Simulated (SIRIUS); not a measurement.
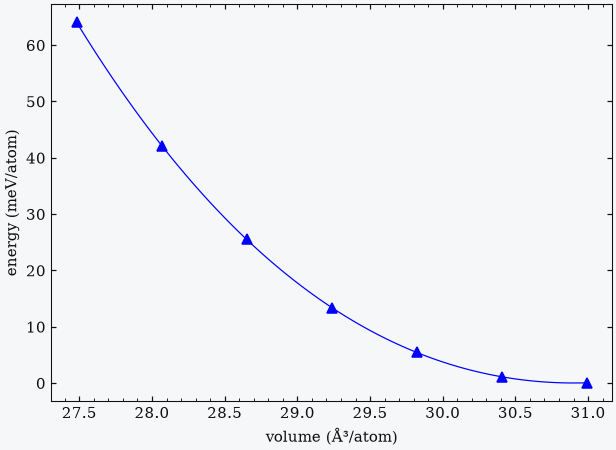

Plotted: energy against volume.

How it was computed, with SIRIUS 7.12.0: all-electron LAPW DFT, no spin polarisation; energies at scaled volumes of the given cell, shape and fractions fixed, counted from the fit's minimum, third-order Birch-Murnaghan fit. Level: PBE.

Q: For which of these solids was it computed?
A. LaS, Fm-3m (No. 225)
B. SnS, Cmcm (No. 63)
C. InSe, R3m (No. 160)
D. WC, P-6m2 (No. 187)

A: C, InSe: energy from 0.03 meV/atom to 64.02 meV/atom, V0 30.9 Å³/atom, B0 42.7 GPa. The others give: LaS, energy from 0.15 meV/atom to 40.81 meV/atom, V0 25.47 Å³/atom, B0 80.1 GPa; SnS, energy from 0.14 meV/atom to 28.58 meV/atom, V0 24.22 Å³/atom, B0 56.8 GPa; WC, energy from 0.38 meV/atom to 78.43 meV/atom, V0 10.53 Å³/atom, B0 386 GPa.

For InSe, limits of the calculation: the fit and the printed pressures don't fully agree, or the minimum lies near the end of the range; shape and atomic fractions are frozen while scaling, which makes layered, chain and framework solids too stiff.

For SnS, limits of the calculation: shape and atomic fractions are frozen while scaling, which makes layered, chain and framework solids too stiff.

For WC, limits of the calculation: shape and atomic fractions are frozen while scaling, which makes layered, chain and framework solids too stiff.

Timing: 4 timed runs behind this (PBE equation of state; inputs of 2 to 4 atoms) needed 12 to 61 min of wall time each, on 1 to 2 threads of various AMD EPYC and Arm Neoverse processors. The hosts were shared with other jobs, which can slow a run.
